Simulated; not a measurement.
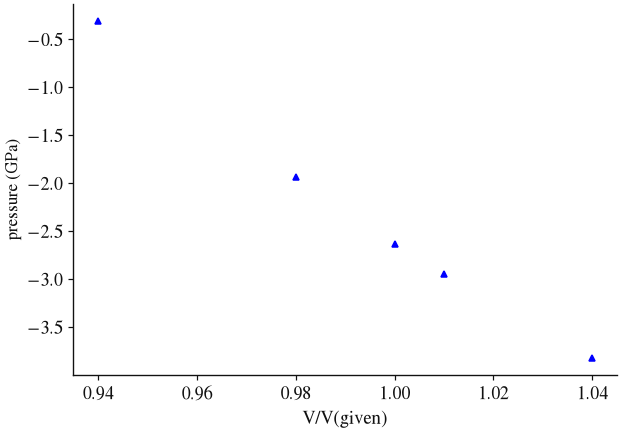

The plot gives the computed pressure against V/V(given).

Computed with an electronic-structure code: periodic Kohn-Sham DFT of a crystal at fixed atoms, scaled to the stated factor times the given cell; pressure positive in compression, energy less spherical unpolarised free atoms. Level: PBEsol.

For which of these solids was it computed?
A. K₂S, Fm-3m (No. 225), 33.6 Å³/atom
B. La₃In, Pm-3m (No. 221), 32.9 Å³/atom
C. TePd, P6_3/mmc (No. 194), 21.2 Å³/atom

Answer. B, La₃In: pressure from −3.823 GPa to −0.314 GPa. The others give: TePd, pressure from −6.4 GPa to 4.3 GPa; K₂S, pressure from −1.075 GPa to 0.866 GPa.

For La₃In, limits of the calculation: field gradient without spin-orbit coupling on heavy atoms; no gap: field gradients move with the k mesh; no spin-orbit coupling on heavy atoms; the volumes run don't bracket the minimum of the energy, so any equilibrium value is extrapolated.

For TePd, limits of the calculation: PAW files made with PBE; field gradient without spin-orbit coupling on heavy atoms; no gap: field gradients move with the k mesh; no spin-orbit coupling on heavy atoms; the atomic fractions, and in a volume scan the shape, are frozen while scaling, which makes layered, chain and framework solids too stiff.

Cost: 13 timed runs behind this (inputs of 3 to 4 atoms) took 4.9 to 81 s of wall time each (median 13 s), on one thread of Arm Neoverse V1. Launch command: `dft run input.yaml --threads 1 --pin off --max-ram 4096MiB --backend cpu --events-out ev --progress --plain --runs-dir out`. The hosts were shared, so the times are rough. The program was a development build.
